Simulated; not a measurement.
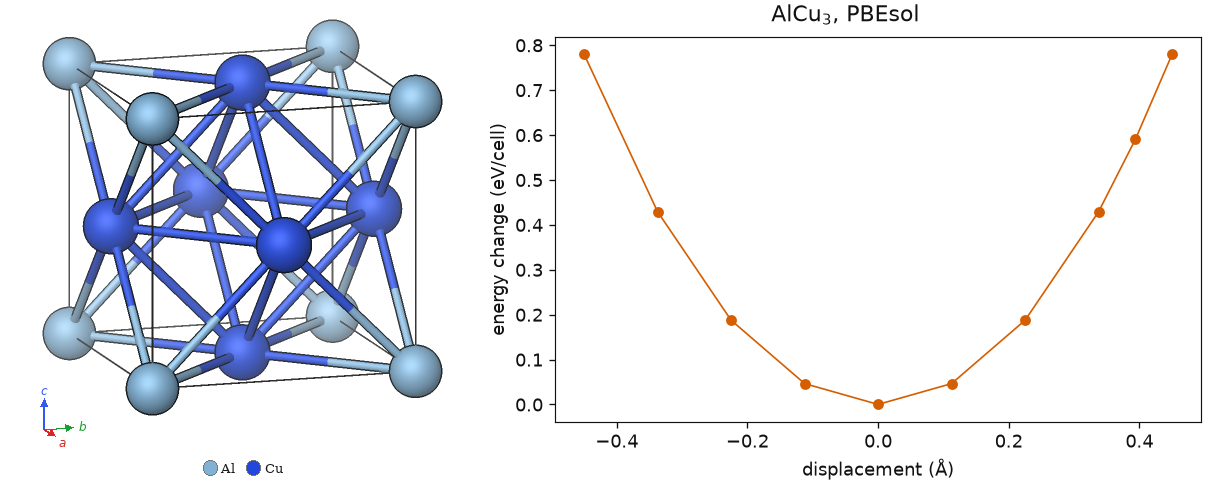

The picture above shows the energy change against displacement for AlCu₃, space group Pm-3m (No. 221). The cell is drawn beside the plot.

Structure:
```xyz
4
Lattice="3.6319 0.0000 0.0000 0.0000 3.6319 0.0000 0.0000 0.0000 3.6319" Properties=species:S:1:pos:R:3 pbc="T T T"
Al    0.0000    0.0000    0.0000
Cu    1.8159    1.8159    0.0000
Cu    1.8159    0.0000    1.8159
Cu    0.0000    1.8159    1.8159
```

Method: one atom of a crystal moved along a line, all else fixed, by plane-wave density functional theory with PAW datasets, free energies less that of the undisturbed cell, pressure positive in compression; scalar-relativistic. Level: PBEsol, no spin polarisation.

- wave cutoff: 420 eV
- k mesh: 14×14×14
- occupations: Gaussian
- smearing width: 0.15 eV
- k shift: (0, 0, 0) (mesh steps)
- start: relaxed
- moved atom: 1
- direction: (0, 0, 1) (Cartesian unit vector)

The points at displacement −0.3375, −0.1125, 0.225 and 0.45 follow from computed ones by symmetry.

From this curve and the settings, what does the calculation give for the force along the direction (sum over moved atoms) and pressure at the same points?

The force along the direction (sum over moved atoms) falls from 3.63 eV/Å at displacement −0.4500 Å to −3.63 eV/Å at 0.4500 Å, and changes sign near 0.00 Å. The pressure goes from 7.708 GPa at displacement −0.4500 Å to 7.708 GPa at 0.4500 Å, not monotonically, with a low of 0.040 GPa at 0.0000 Å.

```tsv
displacement (Å)	force along the direction (sum over moved atoms) (eV/Å)	pressure (GPa)
-0.4500	3.63	7.708
-0.3375	2.62	4.351
-0.2250	1.69	1.952
-0.1125	0.83	0.517
0.0000	0.00	0.040
0.1125	-0.83	0.517
0.2250	-1.69	1.952
0.3375	-2.62	4.351
0.3938	-3.11	5.912
0.4500	-3.63	7.708
```

Cost: 6 of the runs behind this (PBEsol single point; inputs of 4 atoms) took 9.6 to 41 s of wall time each (median 39 s), on one thread of Intel Xeon Platinum 8259CL (Skylake/Cascade Lake). Launch command: `dft run input.yaml --threads 1 --pin off --max-ram 2560MiB --backend cpu --events-out ev --progress --plain --runs-dir out`. The hosts were shared with other jobs. The program was a development build.
